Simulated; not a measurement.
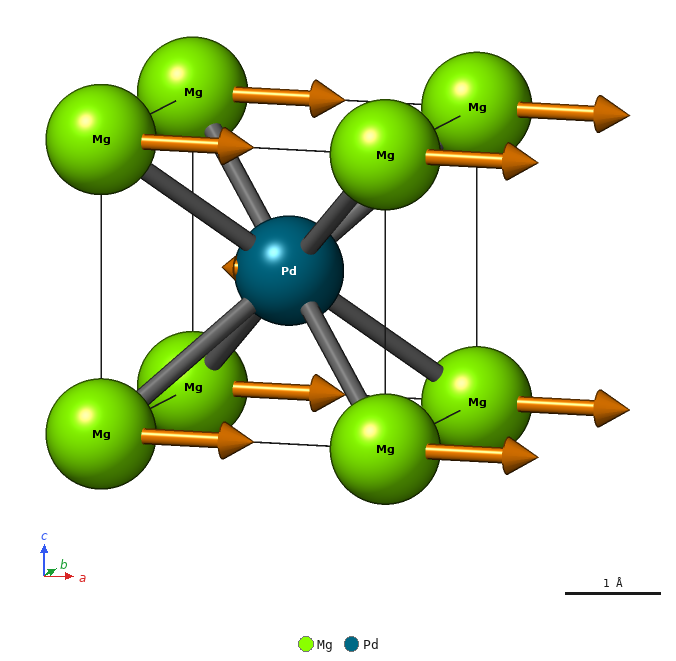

The lowest optical mode of crystalline MgPd, space group Pm-3m (No. 221), at the zone centre. The orange arrows are the displacements of the atoms (eigenvector over the root of the mass), of arbitrary overall length and sign. Style: ball-and-stick. Shown: the cell of the calculation, slightly off an axis.

The calculation used DFT PBEsol, scalar-relativistic, plane waves, PAW. (plane-wave cutoff 420 eV; k-point mesh 14 × 14 × 14; occupations fermi dirac; smearing width 0.15 eV; no spin polarisation)

The frequencies depend somewhat on the k-mesh and the smearing.

Question: Is this crystal at a minimum with respect to the drawn distortion?

Answer: Yes: this softest mode has a real frequency, and so have all others here. That speaks for this wave vector alone: the rest of the zone isn't judged here. This is the T₁u mode (triply degenerate; one member of the set is drawn) at 7.44 THz, the only optical level, infrared-active by symmetry. The Mg sublattice moves against the Pd sublattice, along a; the kinetic energy is shared as Mg 81 %, Pd 19 %. In this calculation the crystal has no gap, so free carriers would screen its infrared response.

Cost: a run of the PBEsol phonon calculation behind this needed 47 s of wall time on one thread of Arm Neoverse V1, with a peak memory of 0.66 GiB. The command was `dft run input.yaml --threads 1 --pin off --max-ram 3072MiB --backend cpu --events-out ev --progress --plain --runs-dir out`. The host was shared, so the time is rough. The program was a development build.
